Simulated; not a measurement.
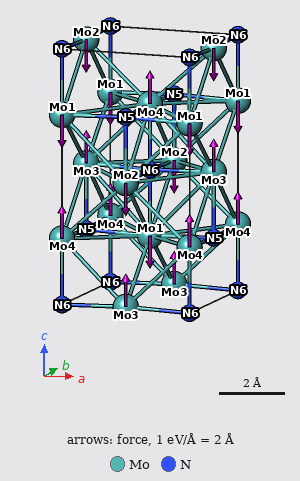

Starting geometry of solid Mo₂N (set up in I4_1/amd) with the computed forces as purple arrows. A ball-and-stick model of the conventional cell (2 times the calculation's cell), seen slightly off an axis. Lengths and directions refer to the drawn axes.

The run lets cell and atoms move.

Method: Kohn-Sham DFT of a periodic cell, r2SCAN, built-in PAW.

Input
```yaml
crystal:
  lattice:
    - [-2.1, 2.1, 4.0]
    - [2.1, -2.1, 4.0]
    - [2.1, 2.1, -4.0]
  atoms:
    - { symbol: Mo, position: [0.742, 0.742, 0.0] }
    - { symbol: Mo, position: [0.492, 0.992, 0.5] }
    - { symbol: Mo, position: [0.008, 0.508, 0.5] }
    - { symbol: Mo, position: [0.258, 0.258, 0.0] }
    - { symbol: "N", position: [0.75, 0.25, 0.5] }
    - { symbol: "N", position: [0.0, 0.0, 0.0] }
hamiltonian:
  xc: r2scan
  pseudopotentials: { kind: paw }
kpoints:
  mp_grid: { grid: [9, 9, 9] }
scf:
  occupations: { method: fermi_dirac, width: 0.05 }
output:
  forces: true
  stress: true
  eigenvalues: true
relax:
  f_tol: 0.01
  max_steps: 40
  cell: { stress_tol: 0.05, p_target: 30.0 }
```

Command:
```bash
dft run input.yaml --threads 2 --pin off --max-ram 5632MiB --backend cpu --events-out ev --progress --plain --runs-dir out
```

> What follows when this structure is relaxed?

It isn't relaxed: the largest force vector, on Mo atoms, is 0.52 eV/Å. The atoms end up moving mostly along the starting forces (cosine between the two patterns 1.00). The largest moves relative to the cell, 0.069 Å, are those of Mo1, Mo2, Mo3 and Mo4. Mo4 goes along +c. N stays in place. The volume changes by −6.1 %, with a = b 4.200 → 4.160 Å (−1.0 %), c 8.000 → 7.654 Å (−4.3 %). Some distances before and after: Mo1–Mo3 2.813 → 2.657 Å, Mo1–Mo2 2.900 → 2.826 Å, Mo1–N6 2.064 → 2.044 Å, Mo1–Mo4 2.973 → 2.953 Å. Bond angles that change, for instance: Mo1–N5–Mo1 176.5° → 172.8°. The space group stays I4_1/amd (No. 141). The energy rises by 66.9 meV per atom in 5 accepted moves (6 points after the start). With the target pressure of 30 GPa, the enthalpy E + pV changes by −68.2 meV per atom. The largest force component goes from 0.52 to 0.00015 eV/Å. Pressure: 7.68 GPa at the start and 29.98 GPa at the end. The SCF was repeated once at an unchanged geometry on a basis and grid sized afresh for the cell, which shifted the energy by 0.5 meV per atom at most.

The r2SCAN cell relaxation behind this (6 atoms in its input) took 1.8 min (wall time) on 2 threads of Arm Neoverse V1, with a peak memory of 0.78 GiB. The host was shared, and the program was a development build.
